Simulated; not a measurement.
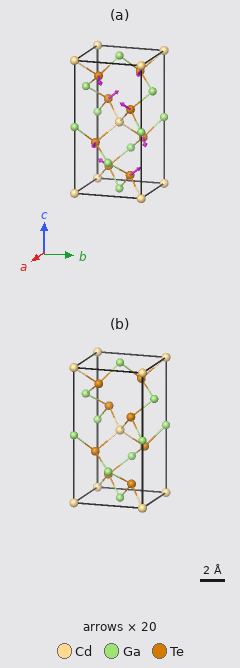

The structure of a crystal of CdGa2Te4 (built on the database type) (coarse preliminary run) before (top) and after (bottom) a relaxation, at one scale. The purple arrows give the displacements (the part carried along by the change of the cell is left out), magnified 20 times.

The picture is a ball-and-stick view of the conventional cell (2 times the calculation's cell), seen slightly off an axis. Lengths and directions refer to the drawn axes.

Case: structure reported for this formula (I-4, No. 82).

Computed with DFT PBE, scalar-relativistic, plane waves, PAW.

Input file:
```yaml
crystal:
  lattice:
    - [-3.0465, 3.0465, 5.905]
    - [3.0465, -3.0465, 5.905]
    - [3.0465, 3.0465, -5.905]
  atoms:
    - { symbol: Cd, position: [0.0, 0.0, 0.0] }
    - { symbol: Ga, position: [0.75, 0.25, 0.5] }
    - { symbol: Ga, position: [0.5, 0.5, 0.0] }
    - { symbol: Te, position: [0.395, 0.405, 0.53] }
    - { symbol: Te, position: [0.595, 0.125, 0.99] }
    - { symbol: Te, position: [0.875, 0.865, 0.47] }
    - { symbol: Te, position: [0.135, 0.605, 0.01] }
basis:
  ecutwfc: 420
kpoints:
  mp_grid: { grid: [4, 4, 4] }
hamiltonian:
  xc: pbe
scf:
  occupations: { method: gaussian, width: 0.1 }
  lower_state_search: "off"
output:
  forces: true
  stress: true
  eigenvalues: true
relax:
  adjacent_minimum: "off"
  f_tol: 0.04
  max_steps: 70
  cell: { stress_tol: 0.4 }
```

Command:
```bash
dft run input.yaml --threads 1 --pin off --max-ram 2560MiB --backend cpu --events-out ev --progress --plain --runs-dir out
```

Q: What changed between the two?

A: The largest moves relative to the cell, 0.059 Å, are those of Te4, Te5, Te6 and Te7. Te4 goes roughly along [1 −2 1]. Cd and Ga stay in place. The volume changes by +7.8 %, with a = b 6.093 → 6.270 Å (+2.9 %), c 11.810 → 12.019 Å (+1.8 %). Among the contacts that change: Ga3–Te4 2.578 → 2.673 Å, Ga2–Te4 2.586 → 2.676 Å, Cd1–Te4 2.785 → 2.867 Å. Among the angles between lasting bonds that change: Te4–Ga2–Te6 116.6° → 119.5°. The space group stays I-4 (No. 82). After 3 accepted moves (4 points after the start) the energy has fallen by 0.293 eV per cell of the calculation. The largest force component goes from 0.52 to 0.015 eV/Å. Pressure: 4.38 GPa at the start and −0.02 GPa at the end. At 1 point the geometry stayed and the basis and grid were re-selected for the new cell (energy shift of 3.0 meV per cell of the calculation at most each time).

The PBE cell relaxation behind this (7 atoms in its input) needed 1.8 min on one thread of Arm Neoverse V2, with a peak memory of 0.55 GiB. The host was shared with other jobs. The program was a development build.
